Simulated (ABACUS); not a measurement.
**Energy of PrO along an even scaling of the cell**

System: PrO (2 atoms in the cell).
Method: Kohn-Sham DFT of a periodic cell, PBE, PseudoDojo NC SR 0.4.1 PBE standard, lanthanides 3+ (f in core), spin-polarised (ABACUS 3.10.1).

The 7 runs differ only in the geometry, by an even scaling of the cell at fixed fractional positions. The structure derives from a Materials Project entry.

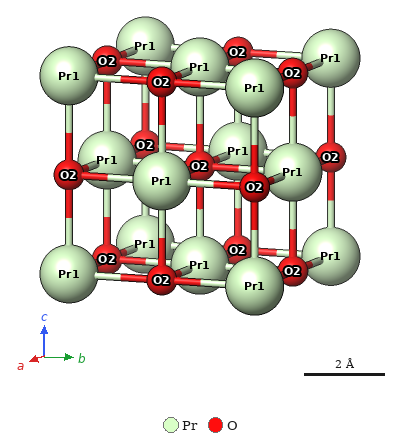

Figure 1. The structure of run 4 (ball-and-stick view of the cell 4 times as large as that of the calculation, set on its symmetry axes, seen slightly off an axis; atoms are numbered from 1 in the order of the input).

**Input file of run 4**
```
INPUT_PARAMETERS
suffix              PrO
calculation         scf
basis_type          lcao
pseudo_dir          ./
orbital_dir         ./
symmetry            1
dft_functional      pbe
ecutwfc             100
pseudo_rcut         10
nspin               2
nbands              13
ks_solver           genelpa
smearing_method     fd
smearing_sigma      0.00367493
scf_thr             1e-07
scf_nmax            100
mixing_type         broyden
mixing_beta         0.4
cal_force           1
cal_stress          1
out_mul             1
```

**File STRU of run 4**
```
ATOMIC_SPECIES
Pr 140.9077 Pr.upf
O 15.9990 O.upf

NUMERICAL_ORBITAL
Pr_confined-atom_8au_3s2p2d1f.orb
O_confined-atom_6au_2s2p1d.orb

LATTICE_CONSTANT
1.8897261246

LATTICE_VECTORS
0.0000000000 2.5393665511 2.5393665511
2.5393665511 0.0000000000 2.5393665511
2.5393665511 2.5393665511 0.0000000000

ATOMIC_POSITIONS
Direct

Pr
0.0
1
0.0000000000 0.0000000000 0.0000000000 1 1 1 mag 0

O
0.0
1
0.5000000000 0.5000000000 0.5000000000 1 1 1 mag 0
```

**File KPT of run 4**
```
K_POINTS
0
Gamma
9 9 9 0 0 0
```

Command:
```bash
OMP_NUM_THREADS=1 mpirun -np 4 abacus > log
```

Run 5 differs from it as follows:
```diff
-0.0000000000 2.5393665511 2.5393665511
-2.5393665511 0.0000000000 2.5393665511
-2.5393665511 2.5393665511 0.0000000000
+0.0000000000 2.5561840382 2.5561840382
+2.5561840382 0.0000000000 2.5561840382
+2.5561840382 2.5561840382 0.0000000000
```

**Results, with one run withheld**

```csv
run,volume per atom (Å³),"free energy per atom, from the lowest run given (meV)",pressure (GPa)
1,15.392,40.80,11.92
2,15.720,20.28,8.22
3,16.047,6.96,4.89
4,16.375,0.00,1.97
5,16.702,?,?
6,17.030,2.49,−3.01
7,17.357,10.85,−5.13
```

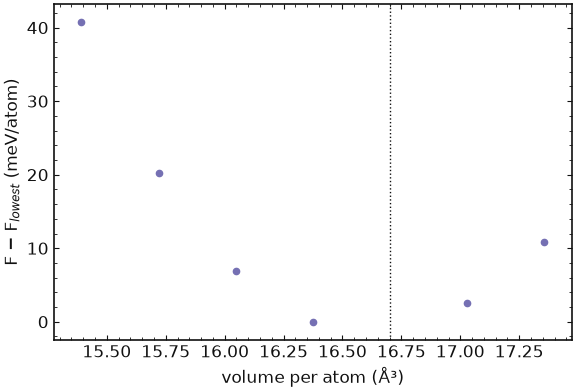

Figure 2. Free energy per atom of the runs given; the dotted line marks run 5.

Estimate the energy of run 5 from the others.

A cubic polynomial in V^(−2/3) (the Birch–Murnaghan form), fitted to the 6 runs given, misses them by at most 0.02 meV per atom. With x = V^(−2/3) − 0.15558 Å⁻², it reads F = 1.1241 + 2598.2 x + 6.5124e+05 x² + 1.4488e+06 x³ (meV per atom). At run 5 it gives −1.30 meV per atom, and the run itself gives −1.30. The slope of the fit gives a pressure −dF/dV of −0.66 GPa there, and the run prints −0.65 GPa. The fit has its minimum at 16.616 Å³ per atom, where V d²F/dV² gives 130 GPa: the bulk modulus at this level, since symmetry fixes the shape and the positions.

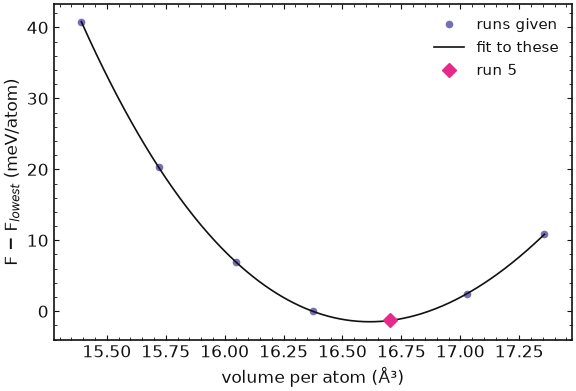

Figure 3. The fit and the withheld run.

**Some lines of the output (run 5)**
```
[...]
 E_Fermi        1.0970340958         14.9259146035
 E_Fermi        1.0971871167         14.9279965591
 E_Fermi        1.0971924073         14.9280685420
 E_Fermi        1.0971968522         14.9281290178
 E_Fermi        1.0971979391         14.9281438062
 E_Fermi        1.0971980758         14.9281456654
 E_Fermi        1.0971981742         14.9281470048
 E_Fermi        1.0971982836         14.9281484929
 E_KS(sigma->0) -106.9930565289      -1455.7152152297
 E_Fermi        1.0971983012         14.9281487320
 final etot is -1455.7185978 eV
 EFERMI = 14.928148732 eV
 TOTAL-PRESSURE: -6.546446 KBAR
 !FINAL_ETOT_IS -1455.7185977852320775 eV
```

Notes: Points of doubt noted for this run: f electrons in core; home made orbitals.

Wall time of the runs with 2 atoms in the input: PBE equation of state (6 runs), 12 to 16 s each; PBE single point, 15 s. They ran on 4 MPI ranks of Intel Xeon Platinum 8581C (Emerald Rapids). Each time covers all that its run computed. The hosts were shared, so the times are rough.
